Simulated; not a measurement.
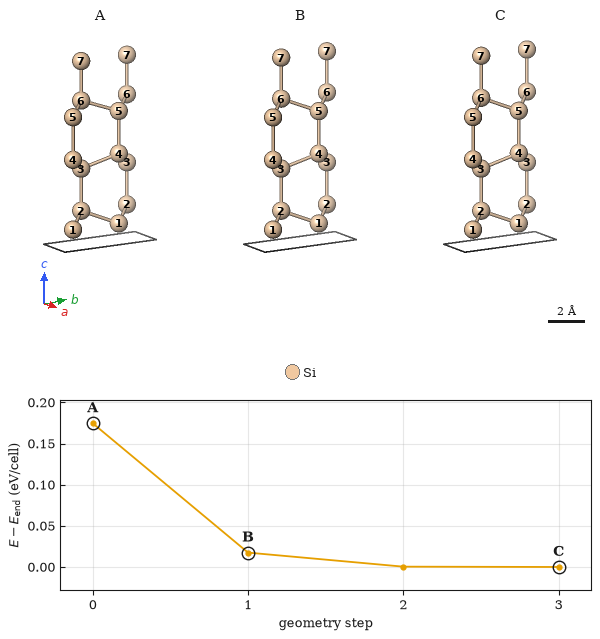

Frames of a constrained relaxation of a slab of composition Si (cut from the P6_3/mmc phase), marked on the history of the run. A ball-and-stick model of the 1 × 2 repeat of the cell, outlined in the plane, without the vacuum, seen slightly off an axis.

Case: Si put at a top Si site. The slab is the (0 0 1) face of Si with Si on it. 3 atoms are held fixed.

Method: DFT PBEsol, scalar-relativistic, plane waves, PAW. Set-up: plane-wave cutoff 420 eV; k-point mesh 9 × 9 × 1; occupations gaussian; smearing width 0.05 eV; collinear spin; dipole correction; atoms relaxed in a fixed cell; force threshold 0.03 eV/Å; at most 70 steps.

> Describe the path.

Over 3 geometry steps the energy falls by 0.175 eV per cell of the calculation. The largest force component left free by the constraints goes from 1.6 to 0.0071 eV/Å. Si7 moves most: 0.29 Å along the normal (+c). The cell stays as it was. Some distances before and after: Si6–Si7 2.220 → 2.364 Å, Si5–Si6 2.308 → 2.352 Å, Si4–Si5 2.393 → 2.379 Å, Si3–Si4 2.336 → 2.345 Å. Bond angles that change, for instance: Si4–Si5–Si6 106.9° → 110.2°, Si6–Si5–Si6 111.9° → 108.8°. The run took of the order of 80 core-seconds on a shared host. From step 0 to 1: Si7 moves most (0.19 Å), energy −0.157 eV per cell of the calculation. From step 1 to 3: Si7 moves most (0.10 Å), energy −17.5 meV per cell of the calculation.

| step | E − E(0), meV/atom | largest force component, eV/Å |
| --- | --- | --- |
| 0 | 0.00 | 1.6323 |
| 1 | -22.45 | 0.4815 |
| 2 | -24.89 | 0.0921 |
| 3 | -24.95 | 0.0071 |

Limits of the set-up: the periodic images lie only 3.8 Å apart, so the values are limited by the cell's size.
